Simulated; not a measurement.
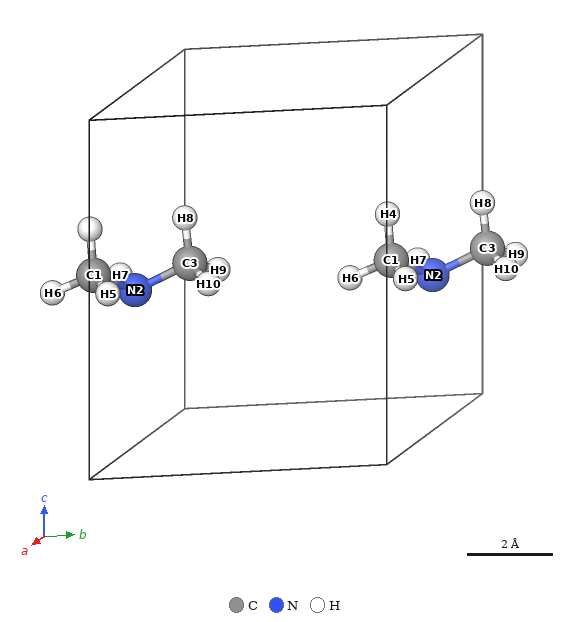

Fig. 1: The structure as given in the input (ball-and-stick view of the cell of the calculation, with the vacuum cut short, seen slightly off an axis; atoms are numbered from 1 in the order of the input). Near neighbours in the crystal (not all of them lie inside the picture): C has 3 H at 1.09 to 1.10 Å and 1 N at 1.47 Å; N has 2 C at 1.47 Å and 1 H at 1.02 Å; H has 1 C at 1.09 to 1.10 Å; H has 1 N at 1.02 Å.

C₂H₇N: single-point calculation

System: C₂H₇N (molecule in a box, 10 atoms in the cell).
Method: DFT PBE+D3(BJ), scalar-relativistic, plane waves, PAW, no spin polarisation.

The structure derives from an entry of the Crystallography Open Database. It belongs to a series of runs on one base structure; here: the molecular layer at its places in the relaxed adsorbed structure. Figures and captions count atoms from 1; the log counts them from 0 in places.

## The program's output
```
Engine: dft, aarch64-unknown-linux-gnu
Pseudopotentials: kind: paw
Pseudopotential: C, paw, valence charge 4, recommended cutoff 420 eV (normal), C.paw
Pseudopotential: N, paw, valence charge 5, recommended cutoff 420 eV (normal), N.paw
Pseudopotential: H, paw, valence charge 1, recommended cutoff 420 eV (normal), H.paw
Functional definition: PBE
  parameter kappa = 0.804
  parameter beta = 0.06672455060314922
  exchange = pbe_x(kappa = kappa, mu = beta*pi^2/3)
  correlation = pbe_c(beta = beta)
Crystal: 10 atoms, lattice volume = 1206.397 Å³
Basis set: ecut = 420 eV, 23429 PW (Γ), exchange–correlation on 100×100×360 points (8 copies of the dense FFT grid, shifted against one another)
Bands: 20, of which v1, the nominal top of the filled ones, is band 10 counted from 1 (9 counted from 0)
Symmetry: 1 space group operations
Space group: P1 (ITA 1), of the structure as read, at distance tolerance 1.1e-4 Å
k-points: 5 of 9 (time reversal used)
Non-local potential: C, projectors of the file, l = 0: 2, l = 1: 2, l = 2: 1
Non-local potential: N, projectors of the file, l = 0: 2, l = 1: 2, l = 2: 1
Non-local potential: H, projectors of the file, l = 0: 2, l = 1: 1
PAW form: soft (Blöchl's): semilocal exchange-correlation on the pseudo side does not see the compensation charge
PAW one-centre angular grid: C, 110 points (default); XC on 64 Gauss nodes
PAW one-centre angular grid: N, 110 points (default); XC on 64 Gauss nodes
PAW one-centre angular grid: H, 110 points (default); XC on 64 Gauss nodes
Initial density: superposition of atomic densities (neutral atoms: chi_scale 0, normalization atom), corrected by the library's trained network
Initial wavefunctions: pseudopotential atomic-orbital guess
Functional: x = pbe(κ = 0.804, μ = 0.2195149727645171), c = pbe(β = 0.06672455060314922)
SCF iter   1: F=—  HF=-998.558446 eV  |F-HF|=—  |Δ(HF+E_count)|=         —  Δρ=1.91e-3  dr2=8.38e-2  ethr=1.77e-3  p=0.104 e·Å  D=1.55e-2 V/Å  ΔV_dip=-0.42 eV  dr2_dipole=7.22e-4  V_vac-E_F(+/−)=3.61/4.03 eV  ⟨swp⟩=7.8  Hψ=743  notcnv=0  defer=2
efield: sawtooth ramp at fractional position 0.1509 (placed from the atoms, in the widest stretch of the axis that holds none; the zero of the levels goes with the place), width 0.0400; the density the first Hamiltonian is built on has a dipole p = 0.104 e·Å; the dipole correction subtracts the counter field D = 1.55e-2 V/Å, which shifts the + side's vacuum level by -0.42 eV against the − side's; the planar-averaged density in the ramp window peaks in size at 4.6e-7 e/Å³
preconditioner: auto → Resta (q_TF=auto, 1.378 Å⁻¹)  ε∞=1.2  [insulator: Δε(μ)=4.089 eV  Ē_g=11.032 eV  σ=0.050 eV  W_gap=1.00  n_scr=64 (ndim 8)  ℏωp=4.3 eV  f_vac=0.825  D(μ)=0.00/eV (n_scr^D=0)  ε∞_Penn≈1.2  vacuum switching on, ρ_ref=8.8e-3 e/Å³]
SCF iter   2: F=—  HF=-998.550638 eV  |F-HF|=—  |Δ(HF+E_count)|=   7.81e-3  Δρ=1.24e-3  dr2=1.82e-2  ethr=4.19e-4  p=0.150 e·Å  D=2.25e-2 V/Å  ΔV_dip=-0.61 eV  dr2_dipole=8.63e-6  V_vac-E_F(+/−)=3.18/3.79 eV  ⟨swp⟩=2.2  Hψ=223  notcnv=0  defer=22
SCF iter   3: F=—  HF=-998.551584 eV  |F-HF|=—  |Δ(HF+E_count)|=   9.46e-4  Δρ=3.88e-4  dr2=3.15e-3  ethr=9.12e-5  p=0.155 e·Å  D=2.32e-2 V/Å  ΔV_dip=-0.62 eV  dr2_dipole=4.00e-5  V_vac-E_F(+/−)=3.16/3.78 eV  ⟨swp⟩=2.2  Hψ=157  notcnv=0  defer=22
SCF iter   4: F=—  HF=-998.553231 eV  |F-HF|=—  |Δ(HF+E_count)|=   1.65e-3  Δρ=1.61e-4  dr2=6.81e-4  ethr=1.58e-5  p=0.166 e·Å  D=2.49e-2 V/Å  ΔV_dip=-0.67 eV  dr2_dipole=3.94e-6  V_vac-E_F(+/−)=3.08/3.75 eV  ⟨swp⟩=3.0  Hψ=156  notcnv=0  defer=22
SCF iter   5: F=—  HF=-998.553650 eV  |F-HF|=—  |Δ(HF+E_count)|=   4.18e-4  Δρ=4.50e-5  dr2=3.40e-5  ethr=3.40e-6  p=0.171 e·Å  D=2.57e-2 V/Å  ΔV_dip=-0.69 eV  dr2_dipole=1.77e-7  V_vac-E_F(+/−)=3.02/3.72 eV  ⟨swp⟩=3.2  Hψ=148  notcnv=0  defer=22
SCF iter   6: F=—  HF=-998.553716 eV  |F-HF|=—  |Δ(HF+E_count)|=   6.60e-5  Δρ=1.09e-5  dr2=1.29e-6  ethr=1.70e-7  p=0.172 e·Å  D=2.59e-2 V/Å  ΔV_dip=-0.70 eV  dr2_dipole=8.58e-9  V_vac-E_F(+/−)=3.01/3.70 eV  ⟨swp⟩=3.0  Hψ=150  notcnv=0  defer=22
SCF iter   7: F=-998.553721 eV  HF=-998.553721 eV  |F-HF|=2.43e-8  |Δ(HF+E_count)|=   5.03e-6  Δρ=1.44e-6  dr2=2.78e-8  ethr=5.00e-10  p=0.173 e·Å  D=2.59e-2 V/Å  ΔV_dip=-0.70 eV  dr2_dipole=1.33e-11  V_vac-E_F(+/−)=3.00/3.70 eV  ⟨swp⟩=19.4  Hψ=910  notcnv=0
SCF 1 converged in 7 iterations: F = -998.553721 eV  dr2 = 2.78e-8
  greatest PAW one-centre occupation: 0.787 electrons in one spin orbital (limit 2), on the N atom at site 1 (counted from 0), in its partial waves of l = 0
```

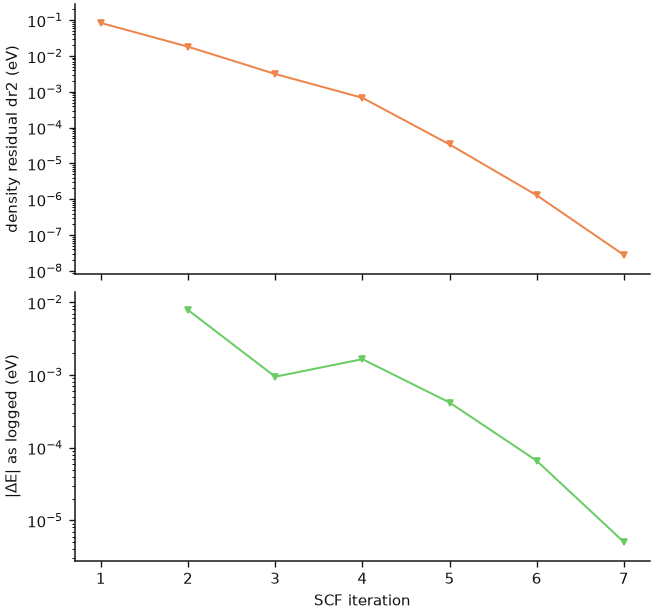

Fig. 2: Convergence of the self-consistent field: density residual dr2 and size of the energy change against the SCF iteration. The residual falls at every step.

```
SCF converged after 7 iterations
Free energy (F): -998.553721 eV
Harris-Foulkes:  -998.553721 eV  (|F-HF|=2.43e-8)
Internal energy: -998.553721 eV  (E = F + TS)
E sigma→0 (E₀):  -998.553721 eV
Fermi energy:    -2.971929 eV
Dipole field:    D = 0.025893 V/Å  (p = 0.172626 e·Å, saw-weighted, corrected)
Work function:   Φ+ = 3.0036 eV   Φ− = 3.7003 eV
Levels:          The Fermi level and band energies are counted from a zero that moves with the ramp; work functions are not
--- Per-component energies (eV) ---
  E_band       = -235.989846
  E_kinetic    = 411.503606
  E_local      = -4614.693042  (includes V_loc(G=0)·N_el)
  E_nonlocal   = 111.499550
  E_hartree    = 2084.741524
  E_xc         = -218.848499
  E_vxc        = -275.929626  (∫ρ·V_xc dr)
  E_paw        = -330.275341  (= ΣΔE_a)
  E_vpaw       = -38.041564  (= ΣTr[D̂ρ^β])
  E_aug_tail   = -0.009724  (compensation charges beyond the density's cutoff)
  E_efield     = 0.002235  (sawtooth field / dipole correction)
  E_vefield    = 0.205703  (∫n·V_field dr)
  E_ewald      = 1557.688880
  E_disp       = -0.162909  (pairwise vdW)
  E_smearing   = -0.000000  (= −TS)
  E_closure    = -0.000000  (closes the sum)
  Σ components = -998.553721   (vs F -998.553721, Δ=0.00e0)
--- Forces (eV/Å), atoms counted from 1 ---
  atom   1  C     -0.60169947     0.21265616    -0.27810912
  atom   2  N      0.20040824     0.05520294     0.25834772
  atom   3  C      0.05466567    -0.67206822    -0.35436455
  atom   4  H      0.18776641    -0.06501355     0.21642868
  atom   5  H      0.13758443    -0.03229814     0.01154209
  atom   6  H      0.10993966    -0.08312048    -0.04647634
  atom   7  H      0.06701034     0.15441679    -0.06469151
  atom   8  H     -0.08602452     0.19292906     0.22369130
  atom   9  H     -0.06298362     0.14925004     0.03396967
  atom  10  H     -0.00664871     0.08801470    -0.00017911
  max |Σ_I F_I| component: 1.59e-4 eV/Å
--- Band table (eV; the first three rows and the last of 5) ---
  k-point 0: bands = ["-22.0505", "-16.9683", "-15.2034", "-11.7202", "-10.6205", "-10.3009", "-9.1628", "-8.6326", "-8.4016", "-4.9138", "-1.0437", "-0.1183", "0.2653", "0.7675", "0.8746", "1.2220", "1.5799", "1.7277", "1.8954", "2.2487"]
  k-point 1: bands = ["-22.0499", "-16.9806", "-15.1914", "-11.6918", "-10.5957", "-10.3064", "-9.1701", "-8.6158", "-8.5079", "-4.9024", "-0.6749", "0.2693", "0.4355", "0.6900", "1.1647", "1.2720", "1.3374", "1.4901", "1.7442", "1.9508"]
  k-point 2: bands = ["-22.0503", "-16.9692", "-15.2048", "-11.7228", "-10.6190", "-10.2979", "-9.1567", "-8.6283", "-8.4007", "-4.9091", "-0.7190", "0.1586", "0.5157", "0.6807", "1.0141", "1.2343", "1.3479", "1.4359", "1.5571", "1.9334"]
  k-point 4: bands = ["-22.0498", "-16.9813", "-15.1909", "-11.6914", "-10.5943", "-10.3045", "-9.1654", "-8.6228", "-8.5098", "-4.9036", "-0.6789", "0.2488", "0.3296", "0.6922", "1.1692", "1.2554", "1.3314", "1.5457", "1.8689", "1.9746"]
```

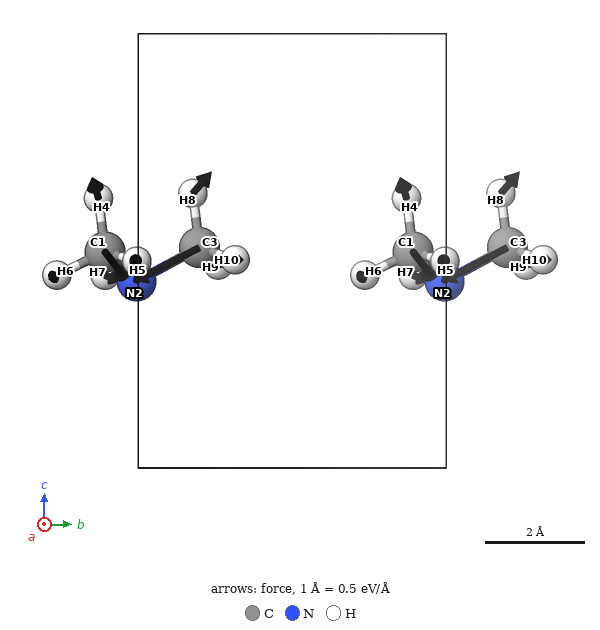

Fig. 3: Forces on the atoms as black arrows (ball-and-stick view of the cell of the calculation, with the vacuum cut short, along the a axis; atoms are numbered from 1 in the order of the input). The largest act on C3 (0.76 eV/Å); C1 (0.70 eV/Å); N2 (0.33 eV/Å); H8 (0.31 eV/Å), among others. The geometry is not a stationary point of this energy.

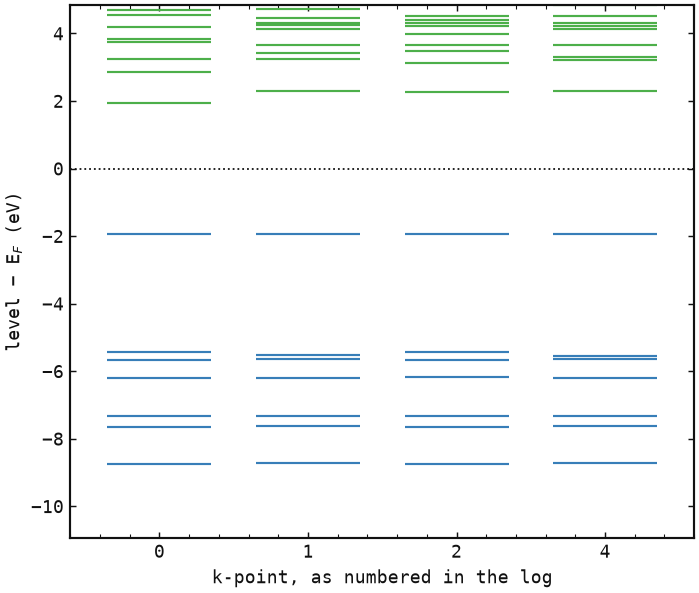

Fig. 4: Kohn–Sham levels near the Fermi level (dotted) at the few k-points that the log prints; levels within 0.02 eV of each other stand side by side. Among these points the highest filled and lowest empty levels are 3.86 eV apart, which is the gap on the mesh.

This output came from the following input.

## Input
```yaml
crystal:
  lattice:
    - [7.1949024976, 0.0, 0.0]
    - [-3.5974512488, 6.2309683407, 0.0]
    - [0.0, 0.0, 26.9097666118]
  atoms:
    - { symbol: C, position: [0.6170694023, -0.107675876, 0.6599893419] }
    - { symbol: "N", position: [0.5031495908, -0.0054838765, 0.6378130755] }
    - { symbol: C, position: [0.5648414434, 0.1985672415, 0.6633530517] }
    - { symbol: H, position: [0.5895792881, -0.1292131802, 0.700421841] }
    - { symbol: H, position: [0.789252496, -0.0045497452, 0.653085839] }
    - { symbol: H, position: [0.5614446089, -0.2642667113, 0.6426501761] }
    - { symbol: H, position: [0.3418373279, -0.10750911, 0.6425051162] }
    - { symbol: H, position: [0.5509031077, 0.1771735569, 0.7040182674] }
    - { symbol: H, position: [0.4616734605, 0.2597421733, 0.6502123087] }
    - { symbol: H, position: [0.7323451619, 0.3143782601, 0.6541757358] }
basis:
  ecutwfc: 420
kpoints:
  mp_grid: { grid: [3, 3, 1] }
hamiltonian:
  xc: pbe
  dispersion: d3bj
scf:
  occupations: { method: gaussian, width: 0.05 }
output:
  forces: true
  eigenvalues: true
  write_density: true
  volumetric_format: npy
efield:
  axis: 3
  dipole_correction: true
  ramp_width: 0.04
```

Run as:
```bash
dft run input.yaml --threads 4 --pin off --max-ram 10240MiB --backend cpu --events-out ev --progress --plain --runs-dir out
```

## Key numbers

```json
{"quantity": "outcome", "value": "converged"}
{"quantity": "electrons treated", "value": "20"}
{"quantity": "free energy", "value": "−998.5537 eV"}
{"quantity": "Fermi energy", "value": "−2.972 eV"}
{"quantity": "gap on the k-point mesh", "value": "3.86 eV"}
{"quantity": "largest force (length of the vector)", "value": "0.762 eV/Å"}
{"quantity": "hardware", "value": "4 threads of Arm Neoverse V1, 24 GiB of memory available, shared host"}
{"quantity": "wall time", "value": "5 s (CPU time 19 s)"}
{"quantity": "peak memory", "value": "1.2 GiB"}
```
